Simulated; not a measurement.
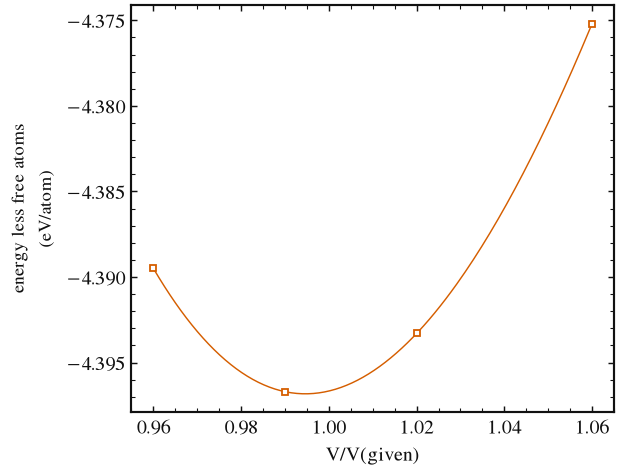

The figure shows the energy less free atoms against V/V(given) for Bi₂Se₃, space group R-3m (No. 166).

Cell as given: a = 9.840 Å, b = 9.840 Å, c = 9.840 Å, α = 24.30°, β = 24.30°, γ = 24.30°; 5 atoms.

Calculation: periodic Kohn-Sham DFT of a crystal at fixed atoms, scaled to the stated factor times the given cell, energy less spherical unpolarised free atoms. Level: PBEsol, no spin-orbit coupling.

```tsv
setting	value
method	all-electron LAPW
relativity	scalar
k mesh	6×6×6
occupations	Fermi–Dirac
smearing width	0.03 eV
basis error target	0.5 (meV/atom)
nucleus	Gaussian
```

V(given) is 28.38 Å³/atom.

> Where does the curve of the energy less free atoms have its lowest point?

The lowest computed point is at V/V(given) 0.99 (−4.3967 eV/atom).

Note: no spin-orbit coupling on heavy atoms; small gap, it may come from the mesh; the atomic fractions, and in a volume scan the shape, are frozen while scaling, which makes layered, chain and framework solids too stiff.

Time and hardware: 4 timed runs behind this (inputs of 5 atoms) took 44 to 52 s of wall time each, on 2 threads of Intel Xeon Platinum 8488C (Sapphire Rapids). The hosts were shared, and the program was a development build.
